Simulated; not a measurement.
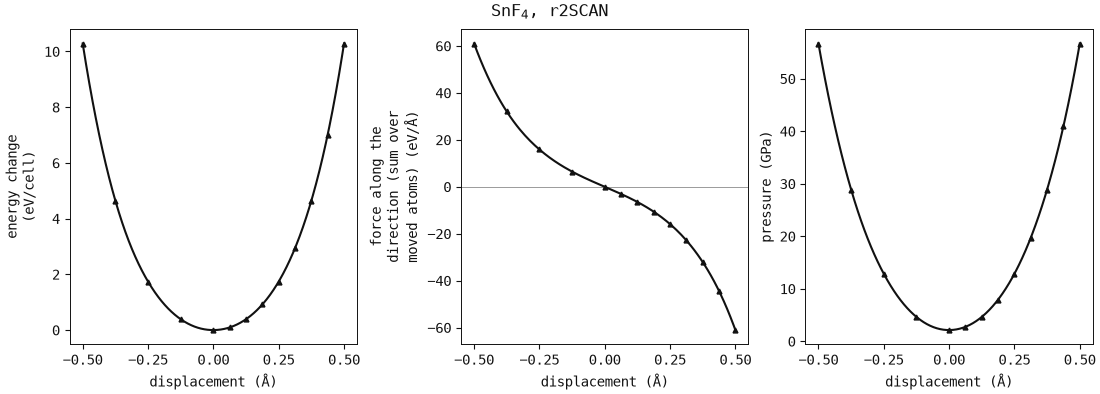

Computed with an electronic-structure code: all atoms of one element of a crystal moved along a line, all else fixed, by plane-wave density functional theory with PAW datasets, free energies less that of the undisturbed cell, pressure positive in compression; scalar-relativistic. Level: r2SCAN, no spin polarisation.

```
       setting                              value
   wave cutoff                             500 eV
        k mesh                              8×8×8
   occupations                           Gaussian
smearing width                            0.05 eV
       k shift             (0, 0, 0) (mesh steps)
         start                           as given
 moved element                                 Sn
     direction  (0, 0, 1) (Cartesian unit vector)
```

Structure:
```yaml
crystal:
  lattice:
    - [-2.02500, 2.02500, 3.96500]
    - [2.02500, -2.02500, 3.96500]
    - [2.02500, 2.02500, -3.96500]
  atoms:
    - { symbol: Sn, position: [0.00000, 0.00000, 0.00000] }
    - { symbol: F, position: [0.23700, 0.23700, 0.00000] }
    - { symbol: F, position: [0.76300, 0.76300, 0.00000] }
    - { symbol: F, position: [0.50000, 0.00000, 0.50000] }
    - { symbol: F, position: [0.00000, 0.50000, 0.50000] }
```

Caption: Energy change, force along the direction (sum over moved atoms) and pressure against displacement for SnF₄, space group I4/mmm (No. 139).

The points at displacement −0.375, −0.125, 0.25 and 0.5 follow from computed ones by symmetry.

The energy rises on both sides of the starting structure, which is therefore the lowest of these points. The energy change is 10.3 eV/cell at displacement −0.5000 Å and 10.3 eV/cell at 0.5000 Å; the lowest computed point is at displacement 0.0000 Å (0.0 eV/cell), and no other minimum shows. The force along the direction (sum over moved atoms) falls from 61 eV/Å at displacement −0.5000 Å to −61 eV/Å at 0.5000 Å, and changes sign near 0.00 Å. The pressure goes from 56.7 GPa at displacement −0.5000 Å to 56.7 GPa at 0.5000 Å, not monotonically, with a low of 2.1 GPa at 0.0000 Å. The harmonic force constant k (E = k x²/2 near the start) is 48 eV/Å².

Keep in mind: reference crystal is not relaxed.

Run times: 9 of the runs behind this (r2SCAN single point; inputs of 5 atoms) took 22 to 31 s of wall time each (median 28 s), on one thread of Arm Neoverse V1. Launch command: `dft run input.yaml --threads 1 --pin off --max-ram 2560MiB --backend cpu --events-out ev --progress --plain --runs-dir out`. The hosts were shared, and the program was a development build.
